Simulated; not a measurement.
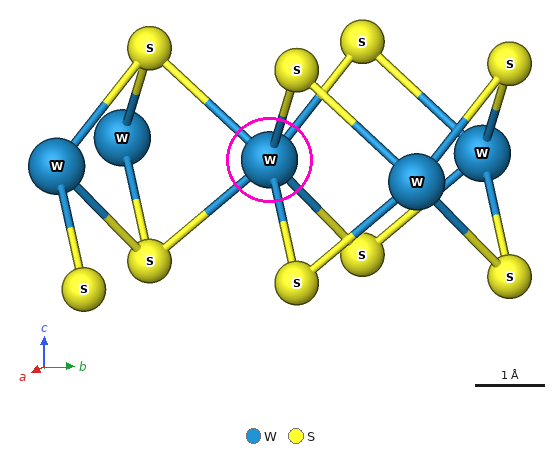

Perfect WS$_{2}$. The picture is a ball-and-stick view of the atoms within 4.6 Å of one point, in a slice 5.0 Å thick across the line of sight, seen slightly off an axis.

Computed with an electronic-structure code, DFT PBE, scalar-relativistic, plane waves, PAW. Set-up: plane-wave cutoff 420 eV; k-point mesh 2 × 2 × 2; occupations gaussian; smearing width 0.01 eV; mesh shifted by (0.5, 0.5, 0.5); collinear spin. The cell is small and the k-mesh coarse, so the numbers are rough. The axes drawn are those of the host's conventional cell.

A tungsten atom is replaced by iron at the ringed place, in charge state 0. The supercell has 48 sites, and the atoms are relaxed at the host's cell.

How do the neighbours respond?

In the host the W atom has 6 S at 2.42 Å; the Fe atom ends with 6 S at 2.26 to 2.45 Å. Of the host's atoms, a sulfur atom moves furthest from its site, by 0.10 Å. The Fe atom itself moves 0.09 Å from where it was put. The cell's net moment is 2.00 μB. Relaxing the atoms from the host's sites lowers the energy by 0.24 eV. At a tolerance of 0.02 Å the relaxed supercell has space group R3m.

The relaxed defect, seen from the same direction:

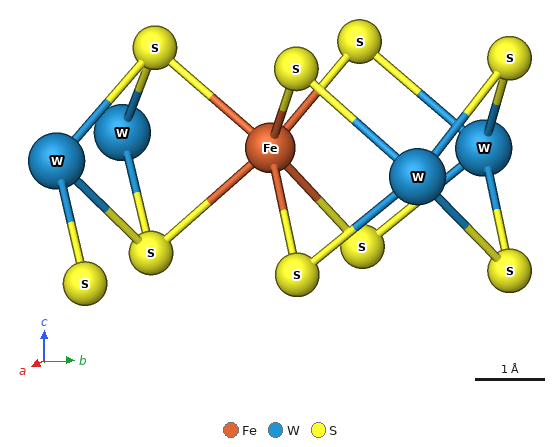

One of the runs behind this, the PBE single point (48 atoms in its input), took 14 s on 4 threads of Intel Xeon Platinum 8559C (Emerald Rapids), with a peak memory of 2.7 GiB. The command was `dft run input.yaml --threads 4 --pin off --max-ram 6144MiB --backend cpu --events-out ev --progress --plain --runs-dir out`. The machine was shared with other jobs. The program was a development build.
